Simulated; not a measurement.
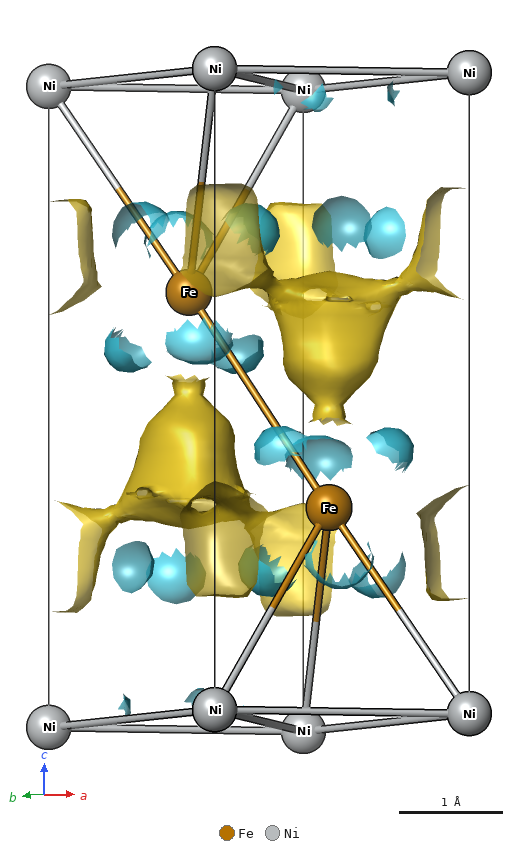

Figure. Fe₂Ni. Deformation density (self-consistent density less superposed neutral spherical atoms): yellow surfaces at +0.02 and cyan ones at −0.02 e/Å³, in the conventional cell seen at an oblique angle (the regions close to the nuclei are left out). Cores are masked to 0.9 Å (Fe) and 0.8 Å (Ni).

Space group P-3m1; the calculation finds a residual pressure of about −8 GPa at this fixed cell; spin-polarised. Net moment 5.8 μB in the 3-atom cell of the calculation; not all magnetic orders were tried. The cell comes from a database of computed structures, not from a measurement.

Method: DFT PBEsol, scalar-relativistic, plane waves, PAW.

In a PAW calculation such maps are meaningful between the atoms, not at the nuclei.

```yaml
crystal:
  lattice:
    - [2.51769, 0.00000, 0.00000]
    - [-1.25884, 2.18038, 0.00000]
    - [0.00000, 0.00000, 6.26658]
  atoms:
    - { symbol: Fe, position: [0.33333, 0.66667, 0.67148] }
    - { symbol: Fe, position: [0.66667, 0.33333, 0.32852] }
    - { symbol: Ni, position: [0.00000, 0.00000, 0.00000] }
```

> Read the map: where is density gained and where lost?

Fe–Fe (2.52 Å): Δρ is +0.02 e/Å³ at the midpoint.
- Ni–Ni (2.52 Å): Δρ is +0.006 e/Å³ at the midpoint.
- Fe–Ni (2.52 Å): Δρ is +0.011 e/Å³ at the midpoint.
- Over the whole cell, outside the masked cores, the largest gain, 0.03 e/Å³, lies 1.4 Å from an iron nucleus, and the largest loss lies at the edge of the masked core of Fe.
- The rearranged charge, half the integral of |Δρ|, is about 0.09 e an atom.
- Bader charges: Fe +0.08 and Ni −0.16 e. Among metals such charges hang on how the charge between the atoms is shared out.

Cost of the run: 48 s on 2 threads of Arm Neoverse N1, on a shared host, peak memory 0.58 GiB.
